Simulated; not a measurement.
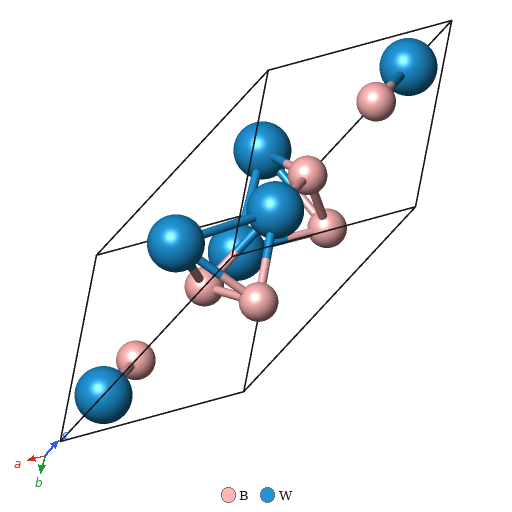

System: a slab cut from BW (slab content B₈W₈), space group I4_1/amd (No. 141). The picture shows the bulk cell.

Starting cell:
```
CELL_PARAMETERS angstrom
-1.57120 1.57120 8.49410
1.57120 -1.57120 8.49410
1.57120 1.57120 -8.49410
ATOMIC_POSITIONS crystal
B 0.34389 0.34389 0.00000
B 0.09389 0.59389 0.50000
B 0.40611 0.90611 0.50000
B 0.65611 0.65611 0.00000
W 0.19688 0.19688 0.00000
W 0.94688 0.44688 0.50000
W 0.55312 0.05312 0.50000
W 0.80312 0.80312 0.00000
```

Input of one of the runs behind the figure:
```
crystal:
  lattice:
    - [3.1424522597, 0.0, 0.0]
    - [0.0, 3.1424522597, 0.0]
    - [0.0, 0.0, 30.9310385313]
  atoms:
    - { symbol: B, position: [0.0, 0.5, 0.2424748847] }
    - { symbol: W, position: [0.5, 0.0, 0.2648628949] }
    - { symbol: W, position: [0.0, 0.5, 0.323216342] }
    - { symbol: B, position: [0.5, 0.0, 0.3456043522] }
    - { symbol: B, position: [0.0, 0.0, 0.3797818057] }
    - { symbol: W, position: [0.5, 0.5, 0.4021698159] }
    - { symbol: W, position: [0.0, 0.0, 0.460523263] }
    - { symbol: B, position: [0.5, 0.5, 0.4829112733] }
    - { symbol: B, position: [0.5, 0.0, 0.5170887267] }
    - { symbol: W, position: [0.0, 0.5, 0.539476737] }
    - { symbol: W, position: [0.5, 0.0, 0.5978301841] }
    - { symbol: B, position: [0.0, 0.5, 0.6202181943] }
    - { symbol: B, position: [0.5, 0.5, 0.6543956478] }
    - { symbol: W, position: [0.0, 0.0, 0.676783658] }
    - { symbol: W, position: [0.5, 0.5, 0.7351371051] }
    - { symbol: B, position: [0.0, 0.0, 0.7575251153] }
basis:
  ecutwfc: 420
kpoints:
  mp_grid: { grid: [11, 11, 1] }
hamiltonian:
  xc: pbe
scf:
  occupations: { method: gaussian, width: 0.1 }
output:
  forces: true
  eigenvalues: true
  write_density: true
  write_potential: true
  elf: true
  volumetric_format: npy
relax:
  adjacent_minimum: "off"
  f_tol: 0.02
  max_steps: 60
efield:
  axis: 3
  dipole_correction: true
  ramp_width: 0.04
```

Run as:
```bash
dft run input.yaml --threads 4 --pin off --max-ram 10240MiB --backend cpu --events-out ev --progress --plain --runs-dir out
```

Computed with an electronic-structure code: spacing and rumpling of the atomic planes of a slab cut from the relaxed bulk cell along the Miller plane (conventional indices), bottom to top, after all atoms relax, plane waves with PAW datasets, Γ-centred k mesh. Level: PBE, no spin polarisation.

| setting | value |
| --- | --- |
| space group in which the indices count | 141 |
| Miller index h | 0 |
| Miller index k | 0 |
| Miller index l | 1 |
| top plane | B |
| bottom plane | B |
| planes | 16 |
| surface cell | (1, 1) |
| slab thickness as cut | 15.93 Å |
| vacuum | 15 Å |
| surface area | 9.875 Å² |
| surface a | 3.142 Å |
| surface b | 3.142 Å |
| surface angle | 90 ° |
| slab atoms | 16 |
| wave cutoff | 420 eV |
| k mesh | 11×11×1 |
| occupations | Gaussian |
| smearing width | 0.1 eV |
| boundary | dipole corrected |

Predict the spacing change of each pair of planes. The cases: 1–2; 2–3; 3–4; 4–5; 5–6; 6–7; 7–8; 8–9; 9–10; 10–11; 11–12; 12–13; 13–14; 14–15; 15–16.

The least value, −0.250 Å, is that of 1–2 and 15–16, and the largest, 0.041 Å, that of 2–3 and 14–15.

```tsv
pair of planes	spacing change (Å)	spacing to next (Å)	content of the two planes
1–2	-0.250	0.442	B and W
2–3	0.041	1.846	W and W
3–4	-0.034	0.658	W and B
4–5	0.023	1.080	B and B
5–6	-0.007	0.686	B and W
6–7	-0.001	1.804	W and W
7–8	0.005	0.698	W and B
8–9	-0.009	1.049	B and B
9–10	0.005	0.698	B and W
10–11	-0.001	1.804	W and W
11–12	-0.007	0.686	W and B
12–13	0.023	1.080	B and B
13–14	-0.034	0.658	B and W
14–15	0.041	1.846	W and W
15–16	-0.250	0.442	W and B
```

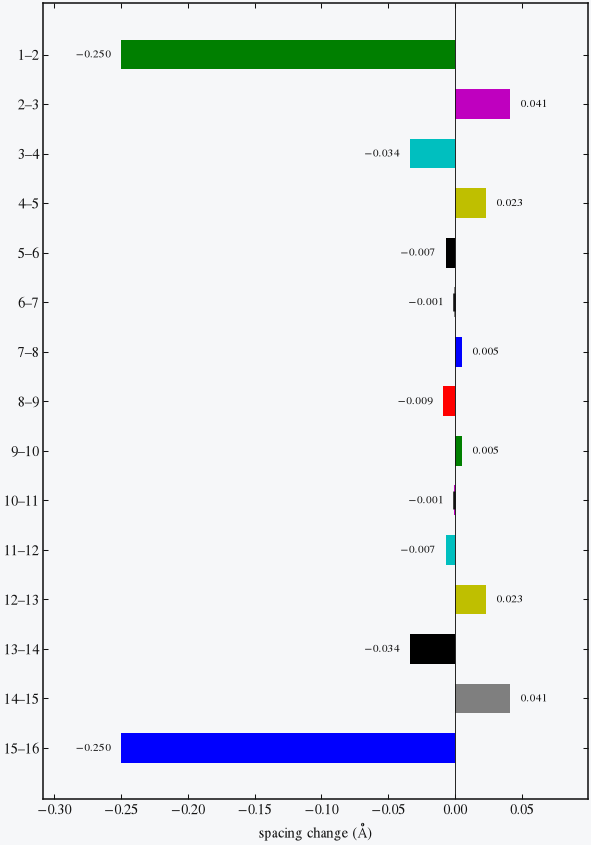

Keep in mind: k mesh lowers the symmetry in the bulk run; no spin-orbit coupling, which matters for these elements; xc potential rough in thin density.

Wall times: PBE single point (2 runs, 8 to 16 atoms), 4.2 to 29 s each; PBE cell relaxation (8 atoms), 59 s; PBE relaxation (16 atoms), 2.5 min. They ran on 4 threads of AMD EPYC 7B13 (Zen 3). This isn't a like-for-like benchmark. The hosts were shared with other jobs. The program was a development build.
